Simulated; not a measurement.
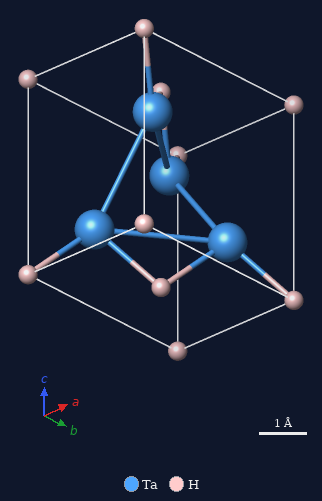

Normal modes of solid Ta$_{2}$H, space group C222 (No. 21), at the zone centre. A ball-and-stick model of the conventional cell (2 times the calculation's cell), seen from a free direction. Lengths and directions refer to the drawn axes.

All numbers below come from an electronic-structure code, DFT PBE, scalar-relativistic, plane waves, PAW. Settings: plane-wave cutoff 420 eV; k-point mesh 16 × 16 × 10; occupations fermi dirac; smearing width 0.15 eV; no spin polarisation.

The frequencies depend somewhat on the k-mesh and the smearing.

Q: List the optical modes.

A: The calculation's cell holds 3 atoms, so there are 6 optical modes, in 6 levels. The optical modes span 2B₃ + 2B₂ + A + B₁. No level is unstable.

| level | symmetry | frequency (cm⁻¹) | activity |
| --- | --- | --- | --- |
| 1 | B₃ | 113 | infrared- and Raman-active |
| 2 | B₂ | 147 | infrared- and Raman-active |
| 3 | A | 177 | Raman-active |
| 4 | B₃ | 1012 | infrared- and Raman-active |
| 5 | B₂ | 1338 | infrared- and Raman-active |
| 6 | B₁ | 1399 | infrared- and Raman-active |

In this calculation the crystal has no gap, so free carriers would screen its infrared response.

The modes drawn as arrows:

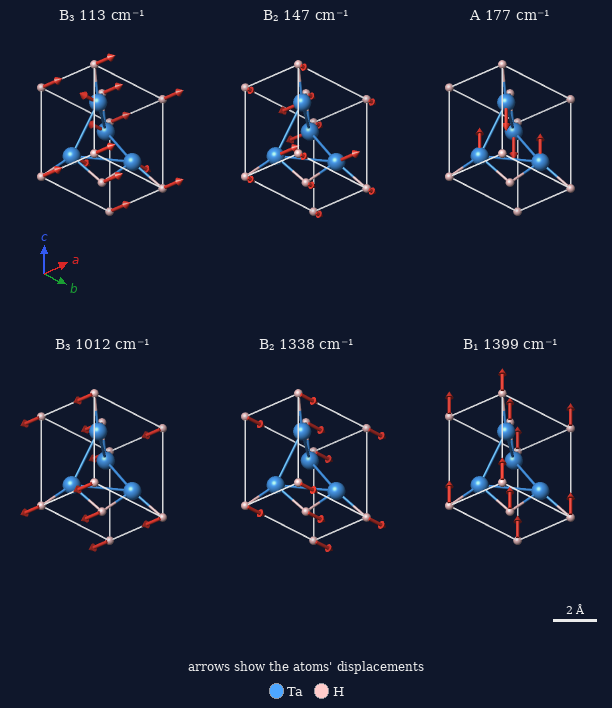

Time and hardware: the PBE phonon run behind this took 5.4 min of wall time on one thread of Intel Xeon Platinum 8259CL (Skylake/Cascade Lake), with a peak memory of 1.7 GiB. The command was `dft run input.yaml --threads 1 --pin off --max-ram 2560MiB --backend cpu --events-out ev --progress --plain --runs-dir out`. The host was shared, and the program was a development build.
